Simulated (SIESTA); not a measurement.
**AlAg2: 7 runs along one coordinate**

System: AlAg2 (Cmcm, 6 atoms in the cell).
Method: Kohn-Sham DFT of a periodic cell, PBEsol, PseudoDojo 0.4 standard, converted to PSML, no spin polarisation (SIESTA 5.4.2).

The 7 runs differ only in the geometry, by an even scaling of the cell at fixed fractional positions. The structure derives from a Materials Project entry.

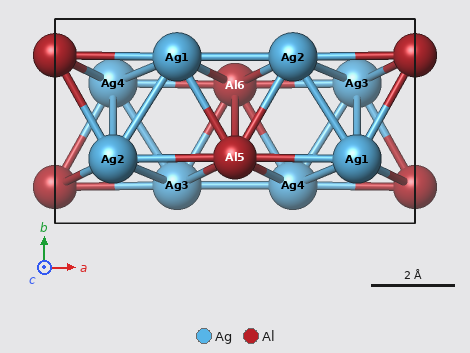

Figure 1. The structure of run 4 (ball-and-stick view of the cell 2 times as large as that of the calculation, set on its symmetry axes, along the c axis; atoms are numbered from 1 in the order of the input). An atom can appear more than once, as a periodic image.

## Input of run 4
```
SystemName                      AlAg2
SystemLabel                     AlAg2
NumberOfSpecies                 2
NumberOfAtoms                   6
%block ChemicalSpeciesLabel
  1  47 Ag
  2  13 Al
%endblock ChemicalSpeciesLabel

LatticeConstant                 1.0 Ang
%block LatticeVectors
     4.3552922597    -2.4702298835     0.0000000000
     4.3552922597     2.4702298835     0.0000000000
     0.0000000000     0.0000000000     4.5848625600
%endblock LatticeVectors
AtomicCoordinatesFormat         Fractional
%block AtomicCoordinatesAndAtomicSpecies
     0.5243389300     0.1536560800     0.7500000000  1  Ag
     0.8463439200     0.4756610700     0.7500000000  1  Ag
     0.1536560800     0.5243389300     0.2500000000  1  Ag
     0.4756610700     0.8463439200     0.2500000000  1  Ag
     0.1775324300     0.8224675700     0.7500000000  2  Al
     0.8224675700     0.1775324300     0.2500000000  2  Al
%endblock AtomicCoordinatesAndAtomicSpecies

%block kgrid.MonkhorstPack
    6   0   0  0.0
    0   6   0  0.0
    0   0   6  0.0
%endblock kgrid.MonkhorstPack
XC.Functional                   GGA
XC.Authors                      PBEsol
PAO.BasisSize                   DZP
PAO.EnergyShift                 0.003 Ry
Mesh.Cutoff                     800 Ry
OccupationFunction              FD
ElectronicTemperature           0.05 eV
MaxSCFIterations                120
SCF.MustConverge                false
SCF.Mixer.Method                Pulay
SCF.Mixer.Weight                0.25
SCF.Mixer.History               8
SCF.DM.Tolerance                5.0e-05
SCF.H.Tolerance                 1.0e-03 eV
WriteForces                     true
Charge.Mulliken                 end
Charge.Hirshfeld                end
Charge.Voronoi                  end
SaveRho                         true
SaveElectrostaticPotential      true
%block PAO.Basis
  Ag 5
  n=4 0 2
    2.721 0.000
  n=5 0 2
    7.906 0.000
  n=4 1 2
    3.101 0.000
  n=5 1 1
    7.906
  n=4 2 2
    5.119 0.000
%endblock PAO.Basis
```

Command:
```bash
siesta AlAg2.fdf > AlAg2.out 2>&1
```

Lattice vectors (Å) and fractional positions of run 4:
```
   4.355292   -2.470230    0.000000
   4.355292    2.470230    0.000000
   0.000000    0.000000    4.584863
Ag  0.524339  0.153656  0.750000
Ag  0.846344  0.475661  0.750000
Ag  0.153656  0.524339  0.250000
Ag  0.475661  0.846344  0.250000
Al  0.177532  0.822468  0.750000
Al  0.822468  0.177532  0.250000
```

Run 3 has the same physical settings and fractional positions; its lattice vectors (Å) are:
```
   4.326061   -2.453651    0.000000
   4.326061    2.453651    0.000000
   0.000000    0.000000    4.554091
```

## Results, with one run withheld

```tsv
run	volume per atom (Å³)	free energy per atom, from the lowest run given (meV)	pressure (GPa)
1	15.456	8.96	5.64
2	15.785	0.50	2.65
3	16.113	?	?
4	16.442	0.00	−2.22
5	16.771	6.68	−4.24
6	17.100	17.25	−6.01
7	17.429	31.22	−7.56
```

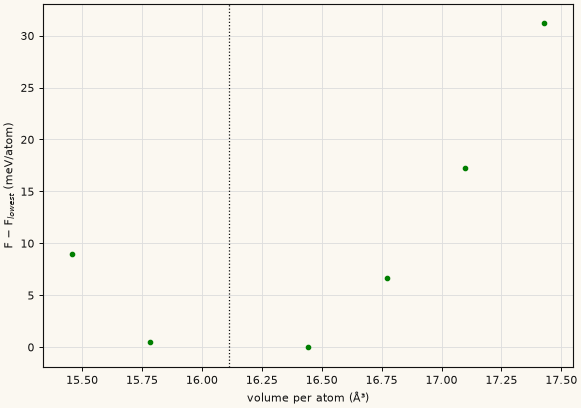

Figure 2. Free energy per atom of the runs given; the dotted line marks run 3.

Estimate the energy of run 3 from the others.

A cubic polynomial in V^(−2/3) (the Birch–Murnaghan form), fitted to the 6 runs given, misses them by under 0.01 meV per atom. With x = V^(−2/3) − 0.15446 Å⁻², it reads F = 0.45442 − 2420.5 x + 5.3514e+05 x² + 2.2625e+06 x³ (meV per atom). At run 3 it gives −2.25 meV per atom, and the run itself gives −2.23. The slope of the fit gives a pressure −dF/dV of 0.07 GPa there, and the run prints 0.09 GPa. The fit has its minimum at 16.123 Å³ per atom, where V d²F/dV² gives 119 GPa. Cell shape and fractional positions are held, so this is the stiffness under even scaling; the relaxed bulk modulus wasn't computed.

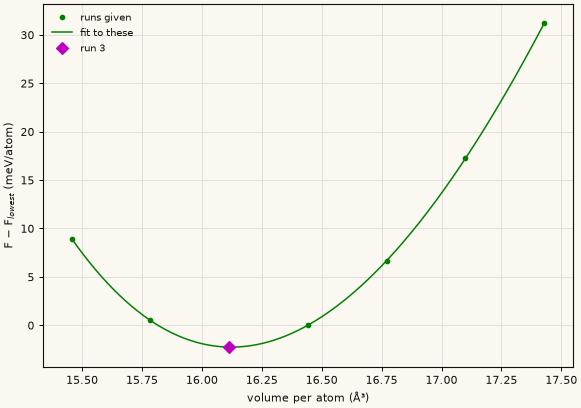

Figure 3. The fit and the withheld run.

## Some lines of the output (run 3)
```
[...]
outcell: Cell volume (Ang**3)        :     96.6801
stepf: Fermi-Dirac step function
siesta: Etot    =    -16964.624535
siesta: FreeEng =    -16964.637011
        iscf     Eharris(eV)        E_KS(eV)     FreeEng(eV)     dDmax    Ef(eV) dHmax(eV)
siesta: E_KS(eV) =           -16985.5177
siesta: E_KS - E_eggbox =    -16985.5177
siesta: Etot    =    -16985.517730
siesta: FreeEng =    -16985.529705
siesta:         Fermi =      -3.655312
siesta: Cell volume =         96.680095 Ang**3
    Orbital volume contribution        =           7.895064 eV
```

Notes: Points of doubt noted for this run: mulliken charges of long orbitals. With a small basis of atomic orbitals these values can differ much from converged plane-wave results.

Timing: 7 timed runs behind this (PBEsol single point; inputs of 6 atoms) took 3 to 4.7 min of wall time each (median 3.4 min), on one thread of Arm Neoverse V2. Launch command of the longest: `siesta < AlAg2.fdf > AlAg2.out 2>&1`. The hosts were shared with other jobs, which can slow a run.
